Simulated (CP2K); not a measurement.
# CdF2: 6 runs along one coordinate

System: CdF2 (Fm-3m, 3 atoms in the cell).
Method: Kohn-Sham DFT of a periodic cell, LDA, GTH-PADE with UZH-TZVP basis, no spin polarisation (CP2K 2026.2).

The 6 runs differ only in the geometry, by an even scaling of the cell at fixed fractional positions. The structure derives from an entry of the Crystallography Open Database.

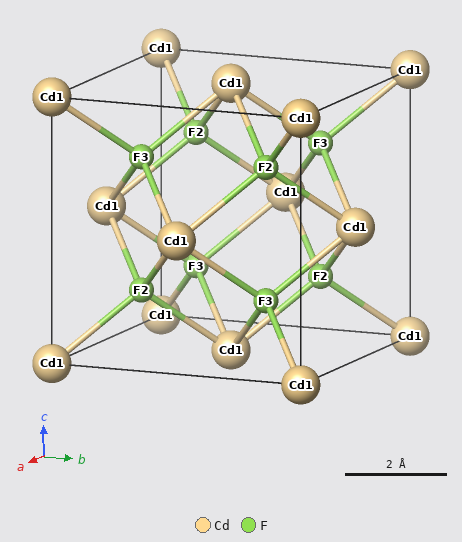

Figure 1. The structure of run 4 (ball-and-stick view of the cell 4 times as large as that of the calculation, set on its symmetry axes, seen slightly off an axis; atoms are numbered from 1 in the order of the input). An atom can appear more than once, as a periodic image.

**Input of run 4**
```
&GLOBAL
  PROJECT cdf2_eos
  RUN_TYPE ENERGY_FORCE
  PRINT_LEVEL LOW
&END GLOBAL
&FORCE_EVAL
  METHOD QS
  STRESS_TENSOR ANALYTICAL
  &DFT
    BASIS_SET_FILE_NAME BASIS_MOLOPT_UZH
    POTENTIAL_FILE_NAME GTH_POTENTIALS
    WFN_RESTART_FILE_NAME previous-RESTART.kp
    &MGRID
      CUTOFF 750
      REL_CUTOFF 60
      NGRIDS 5
    &END MGRID
    &QS
      METHOD GPW
      EPS_DEFAULT 1.0E-10
    &END QS
    &KPOINTS
      SCHEME MONKHORST-PACK 9 9 9
      GAMMA_CENTERED T
      SYMMETRY T
      SYMMETRY_BACKEND SPGLIB
    &END KPOINTS
    &SCF
      SCF_GUESS RESTART
      EPS_SCF 1.0E-6
      MAX_SCF 100
      ADDED_MOS 12
      CHOLESKY OFF
      EPS_EIGVAL 1.0E-7
      &DIAGONALIZATION ON
        ALGORITHM STANDARD
      &END DIAGONALIZATION
      &MIXING ON
        METHOD BROYDEN_MIXING
        ALPHA 0.4
        BETA 1.5
        NBUFFER 8
      &END MIXING
      &SMEAR ON
        METHOD FERMI_DIRAC
        ELECTRONIC_TEMPERATURE 300.56
      &END SMEAR
    &END SCF
    &XC
      &XC_FUNCTIONAL
        &LDA_X
        &END LDA_X
        &LDA_C_PW
        &END LDA_C_PW
      &END XC_FUNCTIONAL
    &END XC
    &PRINT
      &KPOINTS ON
      &END KPOINTS
      &MULLIKEN ON
      &END MULLIKEN
      &MO ON
        ENERGIES T
        OCCUPATION_NUMBERS T
        &EACH
          QS_SCF 0
        &END EACH
        ADD_LAST NUMERIC
      &END MO
    &END PRINT
  &END DFT
  &SUBSYS
    &CELL
      A 3.8351231408 0.0000000000 0.0000000000
      B 1.9175615704 3.3213140666 0.0000000000
      C 1.9175615704 1.1071046889 3.1313649319
      PERIODIC XYZ
    &END CELL
    &COORD
      SCALED
      Cd  0.0000000000 0.0000000000 0.0000000000
      F   0.7500000000 0.7500000000 0.7500000000
      F   0.2500000000 0.2500000000 0.2500000000
    &END COORD
    &KIND Cd
      BASIS_SET TZVP-MOLOPT-PBE-GTH-q12
      POTENTIAL GTH-PADE-q12
    &END KIND
    &KIND F
      BASIS_SET TZVP-MOLOPT-PBE-GTH-q7
      POTENTIAL GTH-PADE-q7
    &END KIND
    &PRINT
      &ATOMIC_COORDINATES ON
      &END ATOMIC_COORDINATES
      &CELL ON
      &END CELL
      &SYMMETRY ON
      &END SYMMETRY
    &END PRINT
  &END SUBSYS
  &PRINT
    &FORCES ON
    &END FORCES
    &STRESS_TENSOR ON
    &END STRESS_TENSOR
  &END PRINT
&END FORCE_EVAL
```

Command:
```bash
OMP_NUM_THREADS=1 cp2k.psmp -i cdf2_eos.inp -o cdf2_eos.out
```

Run 2 differs from it as follows:
```diff
-      A 3.8351231408 0.0000000000 0.0000000000
-      B 1.9175615704 3.3213140666 0.0000000000
-      C 1.9175615704 1.1071046889 3.1313649319
+      A 3.7584000069 0.0000000000 0.0000000000
+      B 1.8792000034 3.2548698835 0.0000000000
+      C 1.8792000034 1.0849566278 3.0687207554
```

**Results, with one run withheld**

```tsv
run	volume per atom (Å³)	free energy per atom, from the lowest run given (meV)	pressure (GPa)	gap on the mesh (eV)
1	12.253	1.41	3.21	3.00
2	12.513	?	?	?
3	12.774	0.00	−2.12	2.86
4	13.295	13.99	−6.30	2.72
5	13.556	25.69	−8.04	2.65
6	13.817	40.04	−9.58	2.59
```

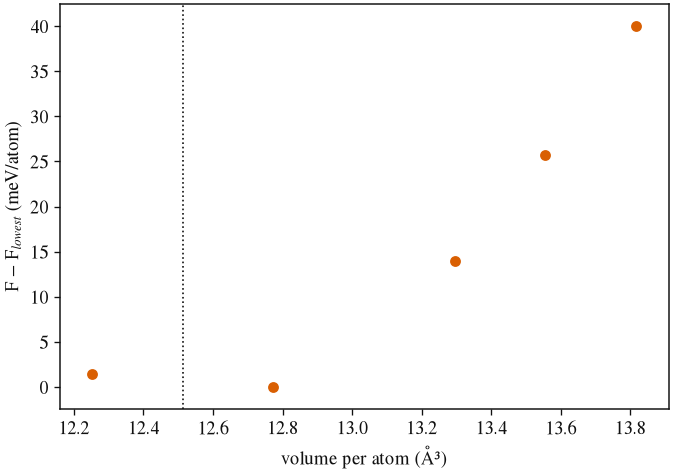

Figure 2. Free energy per atom of the runs given; the dotted line marks run 2.

Estimate the energy of run 2 from the others.

A cubic polynomial in V^(−2/3) (the Birch–Murnaghan form), fitted to the 5 runs given, misses them by under 0.01 meV per atom. With x = V^(−2/3) − 0.17978 Å⁻², it reads F = 7.7566 − 3418.1 x + 3.1055e+05 x² + 8.6361e+05 x³ (meV per atom). At run 2 it gives −1.46 meV per atom, and the run itself gives −1.46. The slope of the fit gives a pressure −dF/dV of 0.38 GPa there, and the run prints 0.38 GPa. The fit has its minimum at 12.551 Å³ per atom, where V d²F/dV² gives 126 GPa: the bulk modulus at this level, since symmetry fixes the shape and the positions. The gap on the mesh goes, without turning, from 3.00 eV in run 1 to 2.59 eV in run 6; run 2 has 2.93 eV. These are gaps of this functional on this mesh, which can miss the band edges; they aren't the measured gap.

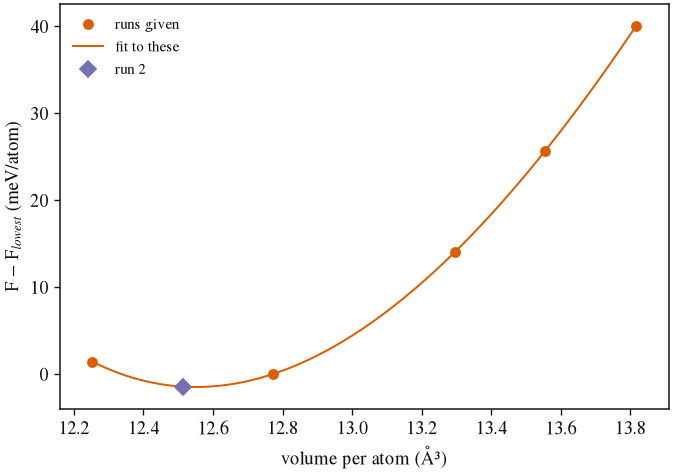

Figure 3. The fit and the withheld run.

**Some lines of the output (run 2)**
```
[...]
 MO| Band gap:            0.269233 a.u.          7.326215 eV
 MO| Band gap:            0.262285 a.u.          7.137125 eV
 MO| Band gap:            0.262595 a.u.          7.145575 eV
 MO| Band gap:            0.272216 a.u.          7.407386 eV
 MO| Band gap:            0.289361 a.u.          7.873902 eV
 MO| Band gap:            0.299631 a.u.          8.153371 eV
 MO| Band gap:            0.296048 a.u.          8.055883 eV
 MO| Band gap:            0.288224 a.u.          7.842983 eV
 MO| Band gap:            0.279256 a.u.          7.598942 eV
 MO| Band gap:            0.250424 a.u.          6.814390 eV
 MO| Band gap:            0.245230 a.u.          6.673053 eV
 MO| Band gap:            0.251664 a.u.          6.848138 eV
 MO| Band gap:            0.291052 a.u.          7.919916 eV
 MO| Band gap:            0.297887 a.u.          8.105929 eV
```

Cost: 6 timed runs behind this (LDA single point; inputs of 3 atoms) took 37 to 40 s of wall time each (median 39 s), on one thread of Arm Neoverse V1. The hosts were shared, so the times are rough.
